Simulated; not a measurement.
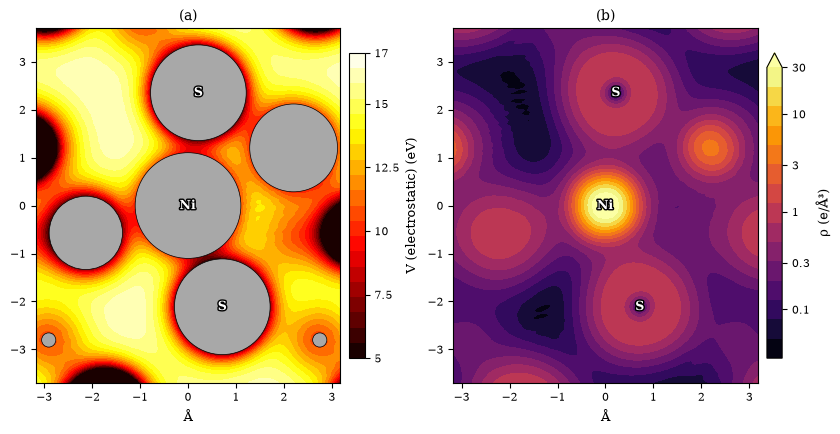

NiS. (a) electrostatic potential (local pseudopotential plus Hartree) felt by an electron; (b) valence electron density on the (101) plane of the conventional cell. Grey discs cover the atomic cores in the potential map.

Space group P1; changed on purpose from its base cell (atoms moved at random by about 0.05 A); not relaxed (largest force 0.6 eV/Å); computed pressure about −8 GPa in this cell; the program warned that a starting moment wasn't kept; spin-polarised, but the moments vanished.

Level of theory: Kohn-Sham DFT of a periodic cell, PBEsol, built-in PAW.

Input

```
crystal:
  lattice:
    - [4.8095, 2.7767661197, 1.0499666667]
    - [-4.8095, 2.7767661197, 1.0499666667]
    - [0.0, -5.5535322393, 1.0499666667]
  atoms:
    - { symbol: Ni, position: [0.265791, 0.003981, -0.007682], spin: 1.0 }
    - { symbol: Ni, position: [0.004313, 0.01091, 0.267839], spin: 1.0 }
    - { symbol: Ni, position: [-0.009417, 0.258849, -0.009682], spin: 1.0 }
    - { symbol: S, position: [0.389681, 0.727008, 0.738617] }
    - { symbol: S, position: [0.731347, 0.730544, 0.396873] }
    - { symbol: S, position: [0.716183, 0.378175, 0.713279] }
hamiltonian:
  xc: pbesol
  pseudopotentials: { kind: paw }
magnetization:
  spin_polarized: true
kpoints:
  mp_grid: { grid: [9, 9, 9] }
scf:
  occupations: { method: fermi_dirac, width: 0.05 }
output:
  forces: true
  stress: true
  eigenvalues: true
  write_density: true
  write_potential: true
  elf: true
  volumetric_format: npy
```

Launched as:

```sh
dft run input.yaml --threads 2 --pin off --max-ram 5632MiB --backend cpu --events-out ev --progress --plain --runs-dir out
```

Below, planes, directions and counts refer to the conventional cell (a = 3.15 Å, b = 5.65 Å, c = 5.65 Å, α = 116.63°, β = 100.71°, γ = 100.71°).

Describe what can be read from this map.

The plane passes through Ni and S nuclei. Atoms just off the plane (Ni, 0.6 Å away and S, 0.6 Å away) can leave unmarked features too. Ni–S (2.23 Å): the density is about 0.62 e/Å³ at the midpoint. Ni–S (2.36 Å): ρ is about 0.48 e/Å³ halfway. Between the atoms the lowest density in this plane is 0.04 e/Å³. Outside the cores the potential energy rises away from the atoms and is highest about 2.0 Å from the nearest atoms; its zero is arbitrary.

Cost: the PBEsol single point behind this (6 atoms in its input) took 2.3 min of wall time on 2 threads of Intel Xeon 6975P-C (Granite Rapids), with a peak memory of 1.9 GiB. The host was shared, so the time is rough. The program was a development build.
